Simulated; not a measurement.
System: WO3, space group P6/mmm, 12 atoms in the cell, relaxed with r2SCAN.

```cif
data_structure
_symmetry_space_group_name_H-M 'P 1'
_symmetry_Int_Tables_number 1
_cell_length_a 7.3819
_cell_length_b 7.3819
_cell_length_c 3.7969
_cell_angle_alpha 90.000
_cell_angle_beta 90.000
_cell_angle_gamma 120.000
_cell_volume 179.18
loop_
_atom_site_label
_atom_site_type_symbol
_atom_site_fract_x
_atom_site_fract_y
_atom_site_fract_z
_atom_site_occupancy
W1 W 0.50000 0.00000 0.00000 1
W2 W 0.50000 0.50000 0.00000 1
W3 W 0.00000 0.50000 0.00000 1
O1 O 0.50000 0.00000 0.50000 1
O2 O 0.50000 0.50000 0.50000 1
O3 O 0.00000 0.50000 0.50000 1
O4 O 0.21424 0.42849 0.00000 1
O5 O 0.78576 0.21424 0.00000 1
O6 O 0.57151 0.78576 0.00000 1
O7 O 0.78576 0.57151 0.00000 1
O8 O 0.21424 0.78576 0.00000 1
O9 O 0.42849 0.21424 0.00000 1
```

Level of theory: PBE, built-in PAW set, no spin polarisation, no spin-orbit coupling, 6×6×6 k mesh, 420 eV cutoff, Fermi-Dirac smearing of 0.02 eV.

Predict the main features of the density of states.

There is a gap; over the k points computed it is 0.69 eV (indirect; the smallest direct gap on the k mesh is 1.44 eV). Within the window shown, the tallest peak of the filled states lies 1.1 eV under the valence-band top, at about 15 states per eV and cell.

Spin-orbit coupling is left out, which matters for W. LDA, GGA and most meta-GGA functionals understate gaps. The cell is at 5 GPa in this functional. The usual form of WO3 is monoclinic.

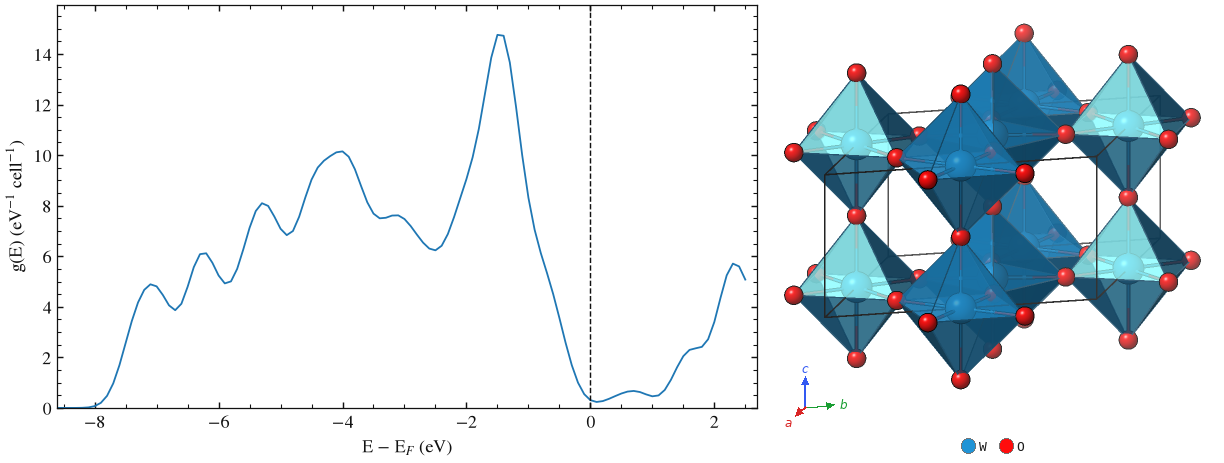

Density of states, beside the structure. Energies are counted from the Fermi level. The DOS curve is built from the levels of the k mesh with Gaussians 0.55 eV wide, which also blur the band edges; ripples of that width can come from the mesh.

Time and hardware: the PBE band structure behind this (12 atoms in its input) needed 22 s on 4 threads of Arm Neoverse N1. Launch command: `dft run input.yaml --threads 4 --pin off --max-ram 7372MiB --backend cpu --events-out ev --progress --plain --runs-dir out`. The host was shared with other jobs. The program was a development build.
